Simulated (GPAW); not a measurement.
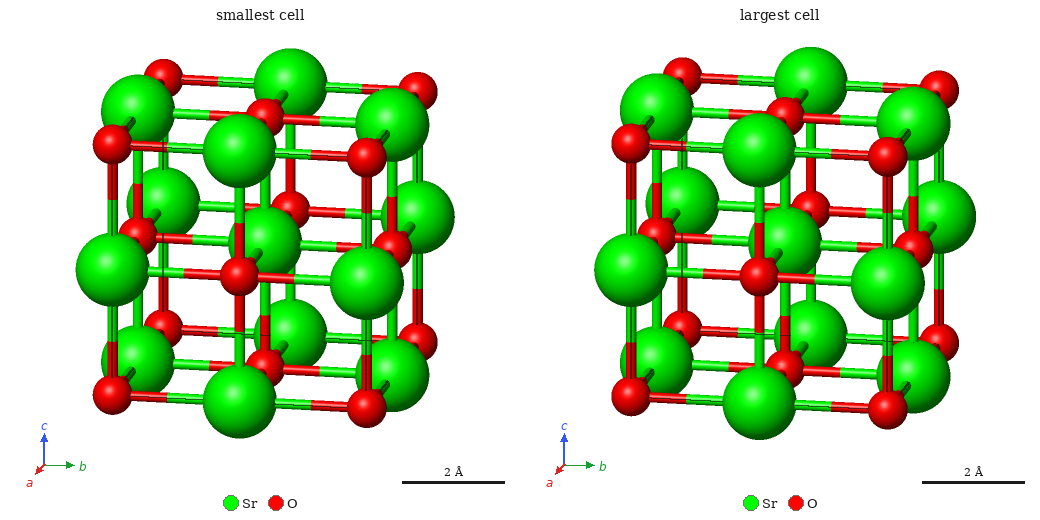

SrO, rock salt (NaCl type), space group Fm-3m (No. 225), relaxed (cell and atoms, zero pressure) with five choices of dispersion term on top of PBEsol; the smallest and the largest of the relaxed conventional cells are drawn to one scale (sticks follow a distance rule). The start was a structure as deposited in the Crystallography Open Database.

Alike in all runs: GPAW 26.7.0; functional PBEsol; potentials PAW data sets generated in the run's folder for this functional; cutoff 800 eV; k mesh 9 × 9 × 9 on the run's cell of 2 atoms; occupations fermi-dirac, width 0.05 eV; no spin polarisation; no spin-orbit coupling.

```tsv
level	volume (Å³/atom)	a (Å)	gap (eV)
D3(BJ)-ATM	?	?	?
D3	16.59	5.101	3.30
D3(BJ)	16.44	5.085	3.29
D4	16.72	5.114	3.30
none	16.90	5.133	3.31
```

Fill in the row of D3(BJ)-ATM.

Volume 16.49 Å³/atom; a 5.091 Å; gap 3.29 eV. That is between D3(BJ) and D3 in volume.

Order the levels by the relaxed volume, smallest first.

D3(BJ) (16.44 Å³/atom), D3(BJ)-ATM (16.49 Å³/atom), D3 (16.59 Å³/atom), D4 (16.72 Å³/atom), none (16.90 Å³/atom). Rows within a few tenths of a per cent can't be told apart.

Gaps are the least found on the k-mesh, which misses some points of high symmetry; where the band edges lie there, the true gap is smaller, at times by an eV.

Caveat: later steps reuse the first step's grids; semilocal functionals give gaps below the measured ones.

Run times: 5 timed runs behind this (inputs of 2 atoms) took 17 to 85 s of wall time each (median 44 s), on one thread of Arm Neoverse V2. For example: PBEsol cell relaxation, 17 s; PBEsol+D3 cell relaxation, 41 s; PBEsol+D3(BJ) cell relaxation, 45 s; PBEsol+D4 cell relaxation, 85 s. This isn't a like-for-like benchmark. The hosts were shared, so the times are rough.
